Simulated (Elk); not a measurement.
The structure in question:

```cif
data_structure
_symmetry_space_group_name_H-M 'F m -3 m'
_symmetry_Int_Tables_number 225
_cell_length_a 5.4686
_cell_length_b 5.4686
_cell_length_c 5.4686
_cell_angle_alpha 90.000
_cell_angle_beta 90.000
_cell_angle_gamma 90.000
_cell_volume 163.54
loop_
_atom_site_label
_atom_site_type_symbol
_atom_site_symmetry_multiplicity
_atom_site_Wyckoff_symbol
_atom_site_fract_x
_atom_site_fract_y
_atom_site_fract_z
_atom_site_occupancy
Mn1 Mn 4 a 0.00000 0.00000 0.00000 1
Se1 Se 4 b 0.50000 0.00000 0.00000 1
```

> Give a crystallographic description of this input.

The stoichiometry is MnSe. Space group Fm-3m (No. 225), lattice face-centred cubic. Type of structure: rock salt (NaCl type). One cell contains 4 Mn, 4 Se, 8 atoms in all. Mn is linked to six Se in an octahedral arrangement at 2.73 Å. The coordination shell of Se holds six Mn in an octahedral arrangement at 2.73 Å. The bonds build a three-dimensional framework.

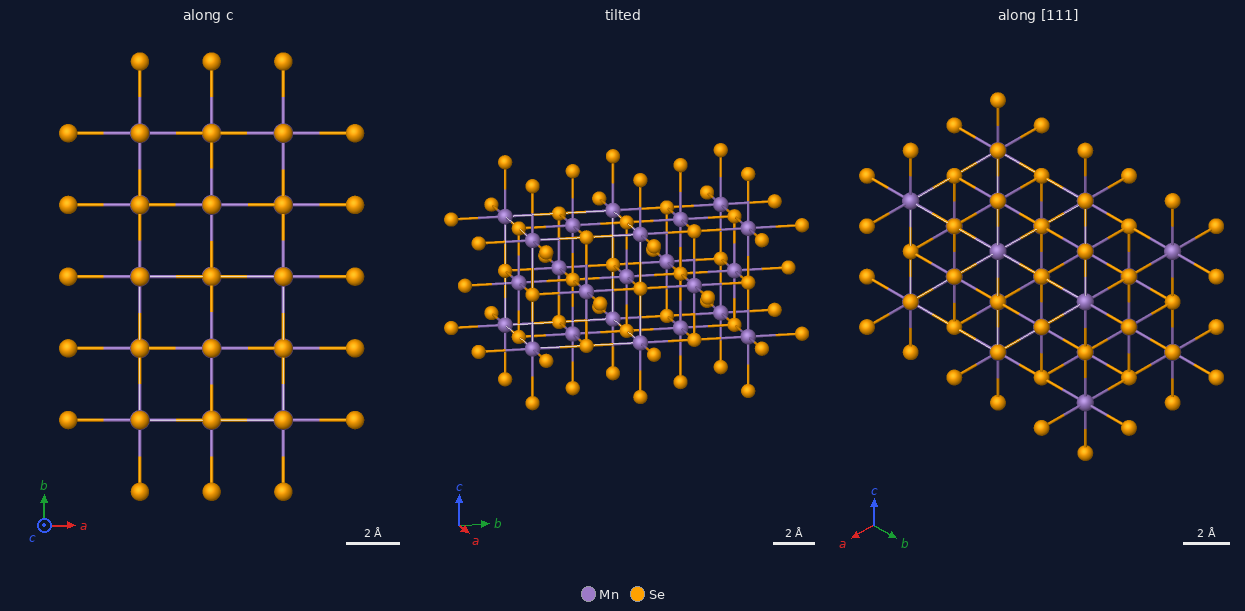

Shown here is a ball-and-stick view of the crystal, taken along the c axis, slightly off an axis and along [111]. The picture spans 1×2×1 cells, one conventional unit cell being drawn with solid lines. Some neighbours outside the box are added. Colours: manganese light purple, selenium orange.

Starting structure: a structure listed in the Materials Project. Earlier steps of the study may have refined or changed the cell and positions. It was run through Elk as a DFT input.

The Elk run behind this (2 atoms in its input) took 1.9 min (wall time) on one thread (processor not recorded). Command: `OMP_NUM_THREADS=1 elk`.
